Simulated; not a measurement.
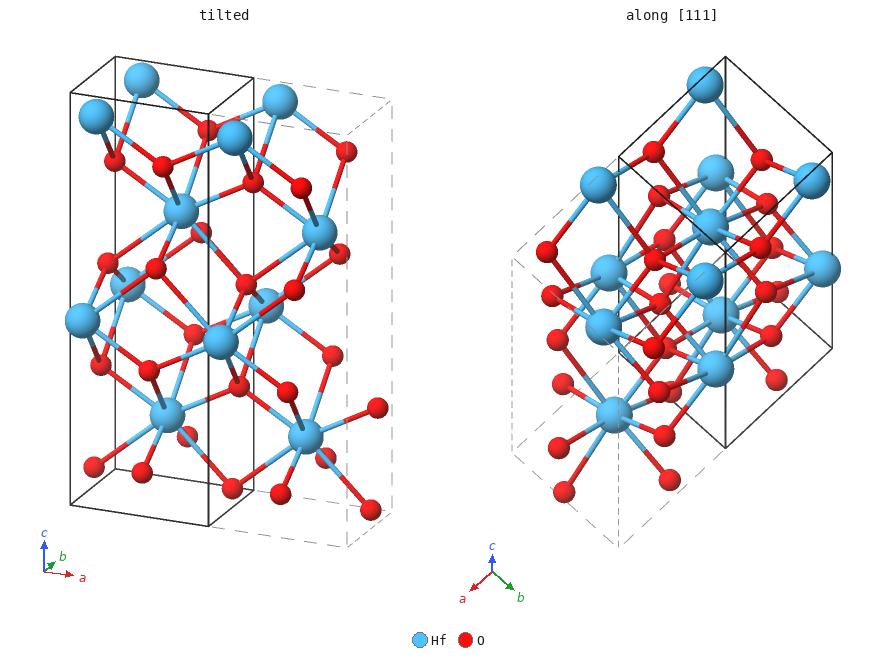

Ball-and-stick drawing of the structure, looking slightly off an axis and along [111]. One conventional unit cell is drawn solid; the view covers 2×1×1 cells.

Its composition is HfO2. The atoms follow space group Pm (No. 6); the Bravais lattice is primitive monoclinic. Content of the cell: 4 Hf, 8 O (Z = 4). Coordination numbers (contacts within bonding distance): Hf 7 to 8 (mean 7.8) and O 3 to 4 (mean 3.9). Some metal-metal contacts may not be counted. The bonds build a three-dimensional framework.

Provenance: a structure listed in the Materials Project. The cell was then strained or its atoms displaced on purpose. The program was used for an electronic-structure calculation on it.

At this level of theory the cell isn't at rest (force components up to 2.4 eV/Å), so its distances can differ from those at equilibrium, the more so the softer the solid.

Cost: the PBE single point behind this (12 atoms in its input) took 20 s on 2 threads of Arm Neoverse V2, with a peak memory of 0.57 GiB. The host was shared, and the program was a development build.
